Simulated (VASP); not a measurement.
# CoSi: 7 runs along one coordinate

System: CoSi (8 atoms in the cell).
Method: Kohn-Sham DFT of a periodic cell, PBEsol, VASP PAW PBE potentials, recommended, spin-polarised (VASP 6.6.1).

The 7 runs differ only in the geometry, by an even scaling of the cell at fixed fractional positions. The structure derives from an entry of the Crystallography Open Database.

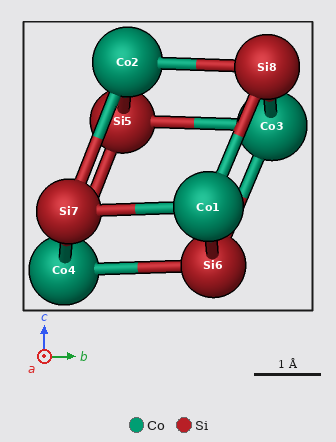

Figure 1. The structure of run 4 (ball-and-stick view of the cell of the calculation, along the a axis; atoms are numbered from 1 in the order of the input).

## INCAR of run 4
```
ALGO = Normal
EDIFF = 1E-7
ENCUT = 520
GGA = PS
ISIF = 2
ISMEAR = -1
ISPIN = 2
KPAR = 2
LASPH = True
LCHARG = True
LMAXMIX = 4
LORBIT = 11
LREAL = False
LVHAR = True
LWAVE = False
MAGMOM = 2 2 2 2 0 0 0 0
NBANDS = 40
NELM = 100
PREC = Accurate
SIGMA = 0.05
```

## KPOINTS of run 4
```
k-points
0
Gamma
  6 6 6
```

## POSCAR of run 4
```
CoSi
1.0
    4.4380000000      0.0000000000      0.0000000000
    0.0000000000      4.4380000000      0.0000000000
    0.0000000000      0.0000000000      4.4380000000
Co Si
4 4
Direct
    0.8600000000      0.6400000000      0.3600000000
    0.6400000000      0.3600000000      0.8600000000
    0.3600000000      0.8600000000      0.6400000000
    0.1400000000      0.1400000000      0.1400000000
    0.1570000000      0.3430000000      0.6570000000
    0.3430000000      0.6570000000      0.1570000000
    0.6570000000      0.1570000000      0.3430000000
    0.8430000000      0.8430000000      0.8430000000
```

Command:
```bash
cat potpaw_PBE.64/Co/POTCAR potpaw_PBE.64/Si/POTCAR > POTCAR
mpirun -np 2 vasp_std > vasp.out
```

Run 5 has the same physical settings and fractional positions; its lattice vectors (Å) are:
```
   4.467392    0.000000    0.000000
   0.000000    4.467392    0.000000
   0.000000    0.000000    4.467392
```

## Results, with one run withheld

```csv
run,volume per atom (Å³),"free energy per atom, from the lowest run given (meV)",pressure (GPa)
1,10.271,7.28,8.21
2,10.489,0.00,2.55
3,10.708,0.01,−2.50
4,10.926,6.52,−7.00
5,11.145,?,?
6,11.363,36.31,−14.56
7,11.582,58.39,−17.74
```

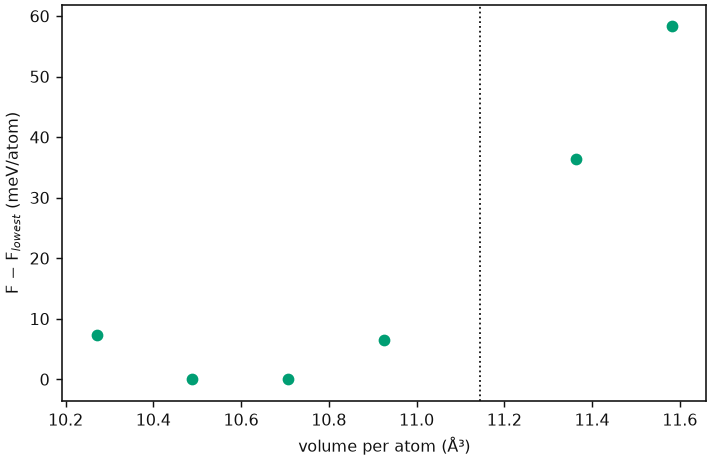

Figure 2. Free energy per atom of the runs given; the dotted line marks run 5.

Estimate the energy of run 5 from the others.

A cubic polynomial in V^(−2/3) (the Birch–Murnaghan form), fitted to the 6 runs given, misses them by at most 0.01 meV per atom. With x = V^(−2/3) − 0.20374 Å⁻², it reads F = 4.4205 − 2980.2 x + 4.1752e+05 x² + 7.3041e+05 x³ (meV per atom). At run 5 it gives 18.88 meV per atom, and the run itself gives 18.83. The slope of the fit gives a pressure −dF/dV of −11.00 GPa there, and the run prints −10.98 GPa. The fit has its minimum at 10.597 Å³ per atom, where V d²F/dV² gives 246 GPa. Cell shape and fractional positions are held, so this is the stiffness under even scaling; the relaxed bulk modulus wasn't computed.

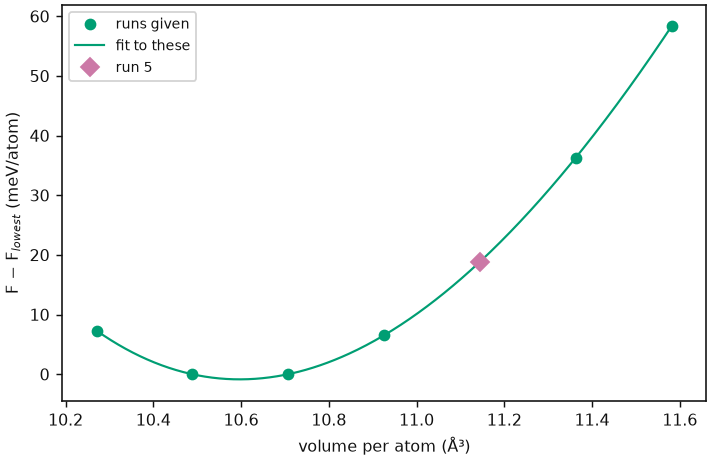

Figure 3. The fit and the withheld run.

## OSZICAR and lines of OUTCAR (run 5)
```
N       E                     dE             d eps       ncg     rms          rms(c)
DAV:   1     0.344677327571E+03    0.34468E+03   -0.21451E+04  3840   0.147E+03
DAV:   2    -0.360680715131E+02   -0.38075E+03   -0.35771E+03  3864   0.333E+02
DAV:   3    -0.640652308221E+02   -0.27997E+02   -0.26251E+02  4488   0.108E+02
DAV:   4    -0.649458264501E+02   -0.88060E+00   -0.87585E+00  4640   0.178E+01
DAV:   5    -0.649783588904E+02   -0.32532E-01   -0.32523E-01  5040   0.317E+00    0.307E+01
DAV:   6    -0.741076524804E+02   -0.91293E+01   -0.91259E+01  4592   0.131E+02    0.322E+01
DAV:   7    -0.594573079250E+02    0.14650E+02   -0.45228E+01  4432   0.962E+01    0.737E+00
DAV:   8    -0.597288215771E+02   -0.27151E+00   -0.37014E+00  4440   0.926E+00    0.307E+00
DAV:   9    -0.596444326468E+02    0.84389E-01   -0.23204E-01  5056   0.553E+00    0.144E+00
DAV:  10    -0.596440637935E+02    0.36885E-03   -0.16140E-02  5112   0.921E-01    0.616E-01
DAV:  11    -0.596400380956E+02    0.40257E-02   -0.29706E-03  5312   0.427E-01    0.267E-01
DAV:  12    -0.596402998220E+02   -0.26173E-03   -0.78571E-04  4816   0.291E-01    0.128E-01
DAV:  13    -0.596403073950E+02   -0.75730E-05   -0.79858E-05  6008   0.747E-02    0.562E-02
DAV:  14    -0.596403066332E+02    0.76179E-06   -0.19706E-05  4848   0.439E-02    0.231E-02
DAV:  15    -0.596403059180E+02    0.71521E-06   -0.19369E-06  5384   0.964E-03    0.940E-03
DAV:  16    -0.596403058309E+02    0.87085E-07   -0.29791E-07  3360   0.561E-03
   1 F= -.59640306E+02 E0= -.59632740E+02  d E =-.151310E-01  mag=    -0.0000
[... from OUTCAR:]
  free energy    TOTEN  =       -59.64030583 eV
  energy without entropy =      -59.62517485  energy(sigma->0) =      -59.63274034
 E-fermi :  11.6736     XC(G=0): -12.8464     alpha+bet :-19.3897
  free  energy   TOTEN  =       -59.6403058309 eV
  energy  without entropy=      -59.6251748524  energy(sigma->0) =      -59.63274034
```

Wall times with 8 atoms in the input: PBEsol equation of state (6 runs), 32 to 48 s each; PBEsol single point, 53 s. They ran on 2 MPI ranks of Intel Xeon 6975P-C (Granite Rapids). This isn't a like-for-like benchmark. The hosts were shared, so the times are rough.
